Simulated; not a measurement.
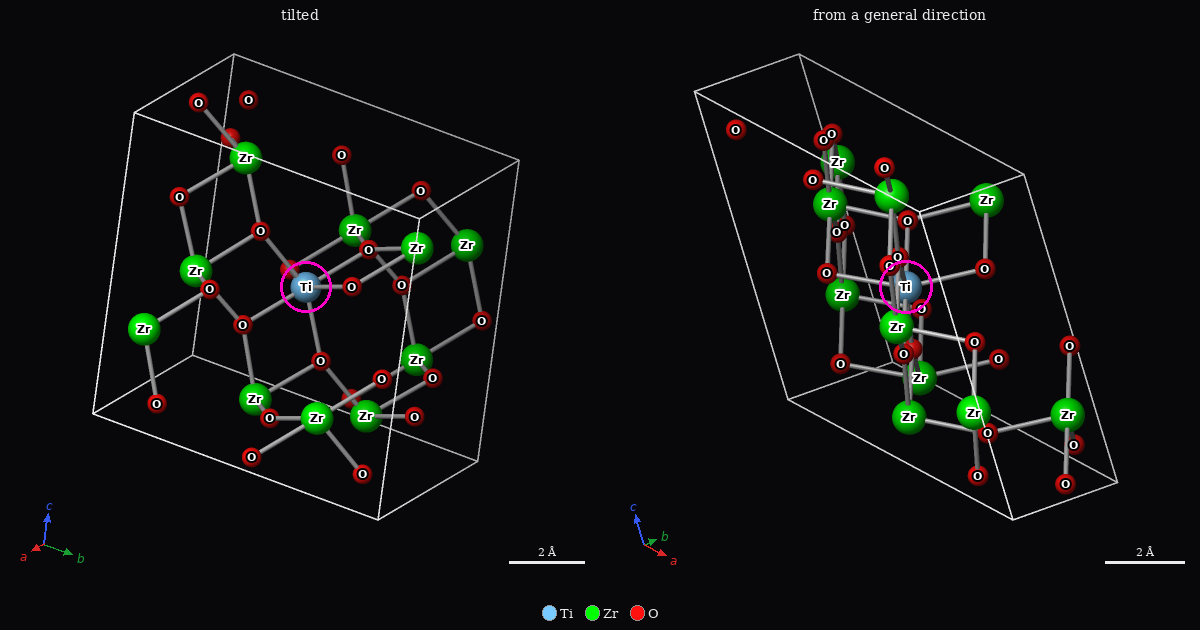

Shown here is a ball-and-stick view of the crystal, taken slightly off an axis and from a general direction. Lines trace the edges of the supercell. The host is ZrO2, in a cell of 30 sites, and the cell carries a charge of -1. A ring marks the defect's site.

**Identify the point defect.**

Titanium on a zirconium site (a substitutional impurity). It is bonded to six O at about 2.1 Å. Not all metal-metal contacts are counted.

The numbers come from DFT PBE, scalar-relativistic, plane waves, PAW, using E_cut = 420 eV, 2×2×2 k-mesh, Gaussian smearing of 0.01 eV, collinear spins.

**Is a magnetic moment found?**

Yes, 1.0 μB in the cell.

The atoms were relaxed in the host's cell with the program, DFT PBE, scalar-relativistic, plane waves, PAW.

The PBE relaxation behind this (30 atoms in its input) took 26 s of wall time on 4 threads of Intel Xeon 6975P-C (Granite Rapids), with a peak memory of 1.8 GiB. The machine was shared, so the time is rough. The program was a development build.
